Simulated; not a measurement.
Input

```
crystal:
  lattice:
    - [5.007, 0.0, 0.0]
    - [-2.5035, 4.3361891967, 0.0]
    - [0.0, 0.0, 11.391]
  atoms:
    - { symbol: Ga, position: [0.4523, 0.0, 0.3333333333] }
    - { symbol: Ga, position: [0.0, 0.4523, 0.6666666667] }
    - { symbol: Ga, position: [0.5477, 0.5477, 0.0] }
    - { symbol: As, position: [0.4496, 0.0, 0.8333333333] }
    - { symbol: As, position: [0.0, 0.4496, 0.1666666667] }
    - { symbol: As, position: [0.5504, 0.5504, 0.5] }
    - { symbol: O, position: [0.4, 0.315, 0.3838] }
    - { symbol: O, position: [0.685, 0.085, 0.7171333333] }
    - { symbol: O, position: [0.915, 0.6, 0.0504666667] }
    - { symbol: O, position: [0.315, 0.4, 0.6162] }
    - { symbol: O, position: [0.085, 0.685, 0.2828666667] }
    - { symbol: O, position: [0.6, 0.915, 0.9495333333] }
    - { symbol: O, position: [0.4, 0.293, 0.872] }
    - { symbol: O, position: [0.707, 0.107, 0.2053333333] }
    - { symbol: O, position: [0.893, 0.6, 0.5386666667] }
    - { symbol: O, position: [0.293, 0.4, 0.128] }
    - { symbol: O, position: [0.107, 0.707, 0.7946666667] }
    - { symbol: O, position: [0.6, 0.893, 0.4613333333] }
kpoints:
  mp_grid: { grid: [5, 5, 2] }
scf:
  occupations: { method: fermi_dirac, width: 0.02 }
hamiltonian:
  xc: pbe
  pseudopotentials: { kind: paw }
output:
  forces: true
  stress: true
  populations: true
  efg:
    quadrupole_moments_barn: { Ga: 0.107, As: 0.311, O: -0.02558 }
    contact_densities: true
  write_density: true
  write_potential: true
  elf: true
  volumetric_format: npy
relax:
  f_tol: 0.02
  max_steps: 60
```

Launched as:

```sh
dft run input.yaml --threads 1 --pin off --max-ram 2560MiB --backend cpu --events-out ev --progress --plain --runs-dir out
```

Below, planes, directions and counts refer to the conventional cell (a = 5.01 Å, b = 5.01 Å, c = 11.39 Å, α = 90.00°, β = 90.00°, γ = 120.00°).

The fields are those of the relaxed geometry.

Space group P3₁21; computed pressure about 2 GPa in this cell.

Theory: DFT, PBE, plane-wave PAW, default files, scalar-relativistic.

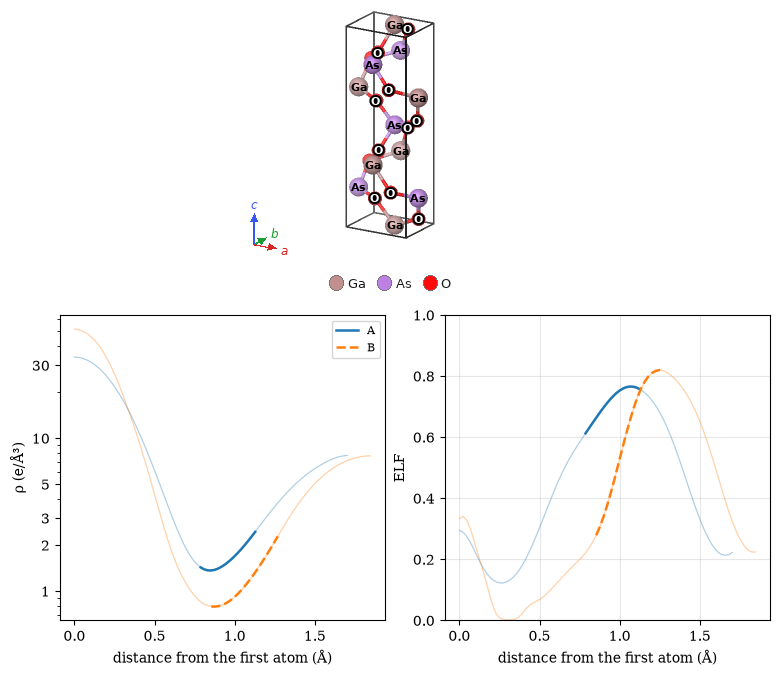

GaAsO$_{4}$. Valence charge density (pseudo) and electron localisation function along straight lines between neighbouring atoms. Thin, pale parts lie inside the atomic spheres. The structure is drawn too.

Core electrons are frozen (PAW), and the valence fields are smoothed inside the atomic spheres.

### Which curve belongs to which contact (As–O and Ga–O)? The first atom named is at distance zero.

Curve A: As–O (1.70 Å): ρ is about 1.4 e/Å³ halfway; the ELF peaks at about 0.75 between the atoms (a polar covalent bond). Curve B: Ga–O (1.85 Å): the density is about 0.81 e/Å³ at the midpoint; the ELF peaks at about 0.80 in the valence shell of O, 0.6 Å from its nucleus, and is about 0.40 at the midpoint.

Cost: the run behind this (18 atoms in its input) took 1.9 min (wall time) on one thread of Arm Neoverse V2. The host was shared, so the time is rough. The program was a development build.
